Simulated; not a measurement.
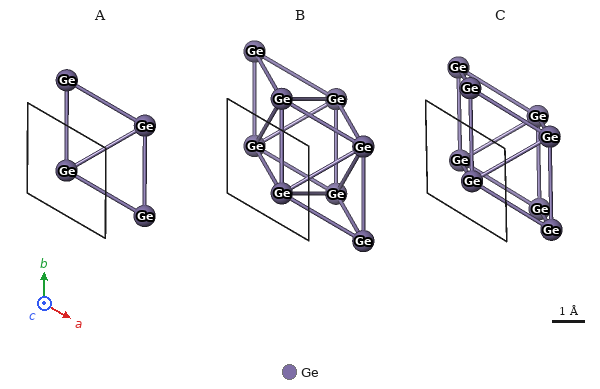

3 geometries from one relaxation of crystalline Ge (set up in Cmcm), in shuffled order. A ball-and-stick model of the cell of the calculation, repeated 2 × 2 × 1 with one cell outlined, seen along the c axis.

The run lets cell and atoms move.

These are results of an electronic-structure code, Kohn-Sham DFT of a periodic cell, PBE with D4, built-in PAW, not measurements. Settings: plane-wave cutoff 420 eV; k-point mesh 10 × 10 × 6; occupations fermi-dirac; smearing width 0.05 eV; no spin polarisation; cell and atoms relaxed; force threshold 0.01 eV/Å; at most 40 steps.

> Put them in the order of the run, from the start to the converged end.

B, C, A. They are steps 0, 9, 25, at +73.7 meV per atom, +25.9 meV per atom relative to the last. After 20 accepted moves (25 points after the start) the energy has fallen by 73.7 meV per atom. Largest force component: 0.00069 eV/Å at the start, under 0.0001 eV/Å at the end. The pressure goes from 1.04 to 0.00 GPa. The line search rejected the trial steps at points 12, 16, 18 of the run, counted from 0. The SCF was repeated twice at an unchanged geometry on a basis and grid sized afresh for the cell, which shifted the energy by 0.8 meV per atom at most. The largest moves relative to the cell, 0.82 Å, are those of Ge atoms. The drawn cell changes as follows: a = b 2.991 → 2.858 Å (−4.5 %), c 4.728 → 5.236 Å (+10.7 %), γ 120.3° → 120.0°; the volume changes by +1.4 %. Near-neighbour distances that change, for instance: Ge–Ge 2.924 → 3.875 Å, Ge–Ge 2.928 → 2.618 Å, Ge–Ge 2.991 → 2.858 Å. Within 0.06 Å the space group is P6_3/mmc at the start and P6/mmm at the end; at a tighter tolerance small leftover displacements or strains of the cell lower it.

A run of the PBE+D4 cell relaxation behind this (2 atoms in its input) took 54 s of wall time on 2 threads of Arm Neoverse V2, with a peak memory of 0.36 GiB. The command was `dft run input.yaml --threads 2 --pin off --max-ram 5632MiB --backend cpu --events-out ev --progress --plain --runs-dir out`. The host was shared, so the time is rough. The program was a development build.
